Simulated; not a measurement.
System: BaC₂, space group I4/mmm (No. 139).

Starting cell:
```
CELL_PARAMETERS angstrom
-2.20352 2.20352 3.63449
2.20352 -2.20352 3.63449
2.20352 2.20352 -3.63449
ATOMIC_POSITIONS crystal
Ba 0.00000 0.00000 0.00000
C 0.58701 0.58701 0.00000
C 0.41299 0.41299 0.00000
```

Computed with an electronic-structure code: all atoms of one element of a crystal moved along a line, all else fixed, by plane-wave density functional theory with PAW datasets, free energies less that of the undisturbed cell, pressure positive in compression; scalar-relativistic. Level: PBE, no spin polarisation.

```csv
setting,value
wave cutoff,420 eV
k mesh,10×10×10
occupations,Gaussian
smearing width,0.05 eV
k shift,"(0, 0, 0) (mesh steps)"
start,as given
moved element,Ba
direction,"(0.5774, 0.5774, 0.5774) (Cartesian unit vector)"
```

What does the calculation give for the energy change, force along the direction (sum over moved atoms), pressure and gap on the k mesh against displacement? The displacement takes the values −0.100, −0.050, 0.000, 0.075 Å.

The energy rises on both sides of the starting structure, which is therefore a minimum along this path. The energy change is 0.0088 eV/cell at displacement −0.100 Å and 0.0049 eV/cell at 0.075 Å; the lowest computed point is at displacement 0.000 Å (0.0000 eV/cell), and no other minimum shows. The force along the direction (sum over moved atoms) falls from 0.1776 eV/Å at displacement −0.100 Å to −0.1324 eV/Å at 0.075 Å, and changes sign near 0.000 Å. The pressure goes from −0.469 GPa at displacement −0.100 Å to −0.506 GPa at 0.075 Å, not monotonically, with a low of −0.554 GPa at 0.000 Å. The gap on the k mesh stays open and runs from 1.676 eV at displacement −0.100 Å to 1.672 eV at 0.075 Å, with its least value, 1.666 eV, at 0.000 Å.

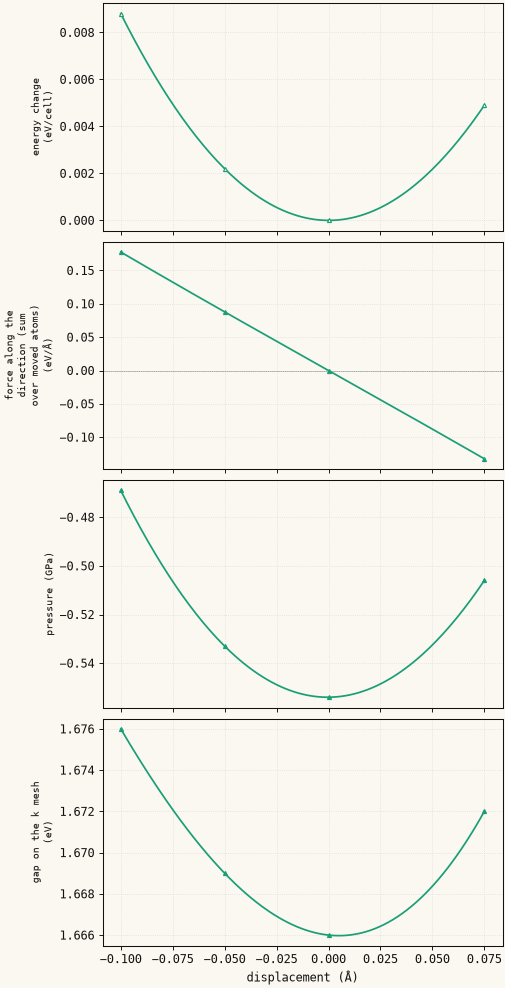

Keep in mind: reference crystal is not relaxed.

Timing: 4 of the runs behind this (PBE single point; inputs of 3 atoms) took 5.9 to 32 s of wall time each, on one thread (processor not recorded). The program was a development build.
